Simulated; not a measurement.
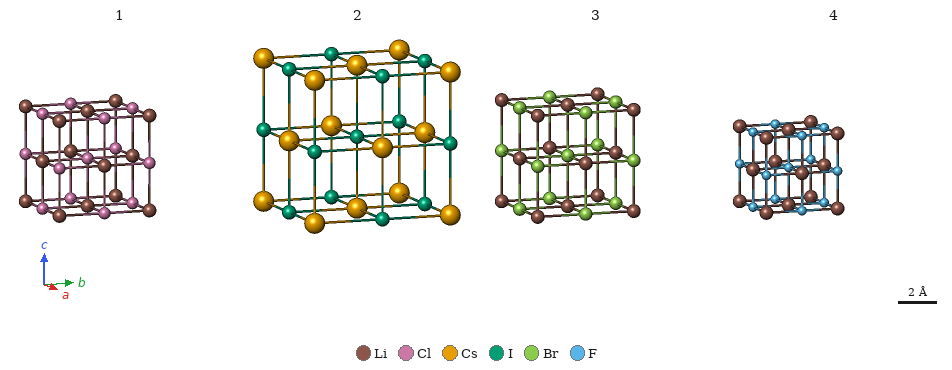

One structure type (space group Fm-3m for the parent) with different elements on its sites, each relaxed in cell and atoms to zero pressure (within 0.1 GPa). Style: ball-and-stick. Shown: the conventional cell (4 times the calculation's cell), slightly off an axis. Lengths and directions refer to the drawn axes.

Theory: DFT PBEsol, scalar-relativistic, plane waves, PAW. Set-up: plane-wave cutoff 420 eV; occupations gaussian; smearing width 0.02 eV; no spin polarisation. The k-mesh is chosen for each cell (8×8×8, 6×6×6, 10×10×10).

> Give the formulas, and rank the crystals by volume per atom, smallest first.

4 = LiF (8.0 Å³), 1 = LiCl (16.3 Å³), 3 = LiBr (19.8 Å³), 2 = CsI (55.7 Å³).

Run times: 4 of the runs behind this (PBEsol cell relaxation) needed 1.5 to 11 s of wall time each, on 1 to 2 threads of Intel Xeon Platinum 8259CL (Skylake/Cascade Lake), where recorded. Some shared hosts; development build.
